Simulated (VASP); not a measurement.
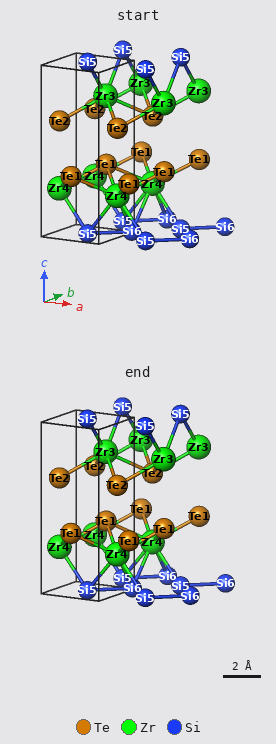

The structure of crystalline ZrSiTe (set up in P1) before (top) and after (bottom) a relaxation, at one scale.

The picture is a ball-and-stick view of the cell of the calculation, repeated 2 × 2 × 1 with one cell outlined, seen from a free direction.

The run lets the atoms move in a fixed cell, from a rattled start.

Level of theory: Kohn-Sham DFT of a periodic cell, PBEsol, VASP PAW PBE potentials, recommended, release 54 (VASP).

Input file:
```
SYSTEM = ZrSiTe
  ALGO = Fast
  EDIFF = 1E-7
  EDIFFG = -0.01
  ENCUT = 520
  GGA = PS
  IBRION = 2
  ISIF = 2
  ISMEAR = -5
  ISPIN = 2
  LASPH = .TRUE.
  LCHARG = .FALSE.
  LMAXMIX = 4
  LORBIT = 11
  LREAL = .FALSE.
  LWAVE = .FALSE.
  MAGMOM = 0.05 0.03 0 0 0 0
  NELM = 80
  NSW = 40
  PREC = Accurate
  SIGMA = 0.05
```

Launched with:
```bash
cat potpaw_PBE.54/Te/POTCAR potpaw_PBE.54/Zr_sv/POTCAR potpaw_PBE.54/Si/POTCAR > POTCAR
mpirun -np 1 vasp_std > vasp.out
```

> Describe what moved and what it gained.

The run was cut off at its time limit before it had confirmed the relaxation, so the last structure need not be the relaxed one. The atom that moves furthest is Zr4 (0.095 Å along [−1 1 −2]). Largest moves by element: Zr 0.095 Å, Si 0.039 Å, Te 0.025 Å. The cell doesn't change. Some distances before and after: Zr4–Si5 3.041 → 2.948 Å, Zr4–Si6 2.917 → 2.833 Å, Te1–Zr4 2.835 → 2.915 Å, Zr4–Si5 (another image) 2.925 → 2.846 Å. Among the angles between lasting bonds that change: Zr4–Te1–Zr4 130.7° → 127.0°, Zr4–Si6–Zr4 76.6° → 79.3°, Zr4–Si5–Zr4 76.4° → 79.1°. The space group stays P1 (No. 1). Over 1 geometry step the energy falls by 36.5 meV per atom. The largest force component goes from 1.9 to 0.79 eV/Å.

Cost: the PBEsol relaxation behind this (6 atoms in its input) was stopped at its time limit after 25 min of wall time on one MPI rank of Intel Xeon Platinum 8488C (Sapphire Rapids). The host was shared with other jobs.
